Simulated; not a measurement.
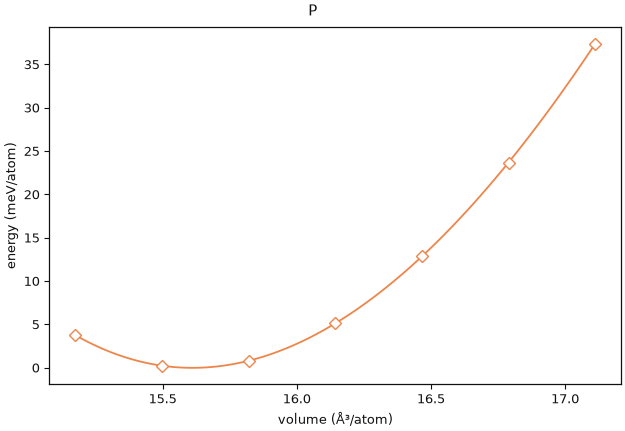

Plotted: energy against volume for P, space group R-3m (No. 166).

The given structure:
```
P
1.0
     1.72573    0.99635    3.12968
    -1.72573    0.99635    3.12968
     0.00000   -1.99270    3.12968
P
2
Direct
  0.77292 0.77292 0.77292
  0.22708 0.22708 0.22708
```

Computed with an electronic-structure code: plane-wave DFT, no spin polarisation; energies at scaled volumes of the given cell, shape and fractions fixed, counted from the fit's minimum, third-order Birch-Murnaghan fit. Level: LDA.

```csv
setting,value
k mesh,9×9×9
occupations,Fermi–Dirac
smearing width,0.05 eV
potentials,built-in PAW
wave cutoff,420 eV
density cutoff,1680 eV
```

This calculation gives: equilibrium volume 15.61 Å³/atom and bulk modulus 95.1 GPa.

Now the level changes from LDA to r2SCAN. The second calculation uses wave cutoff 500.0 eV. How do these quantities change?

The equilibrium volume rises from 15.61 to 16.27 Å³/atom (+4.2 %) and the bulk modulus falls from 95.1 to 91.4 GPa (−3.9 %).

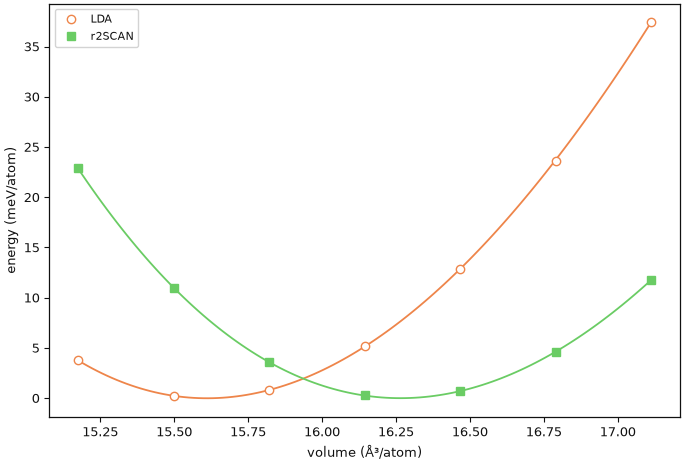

The two results together.

For both, limits of the calculation: the atomic fractions, and in a volume scan the shape, are frozen while scaling, which makes layered, chain and framework solids too stiff.

V0 and the bulk modulus come from third-order Birch–Murnaghan fits.

Wall-clock times with 2 atoms in the input: LDA single point (7 runs), 0.97 to 1.4 s each; r2SCAN single point (7 runs), 2.5 to 3.5 s each; LDA equation of state, 7.7 s; r2SCAN equation of state, 20 s. They ran on 2 threads of Arm Neoverse V1. Each time covers all that its run computed. The hosts were shared, and the program was a development build.
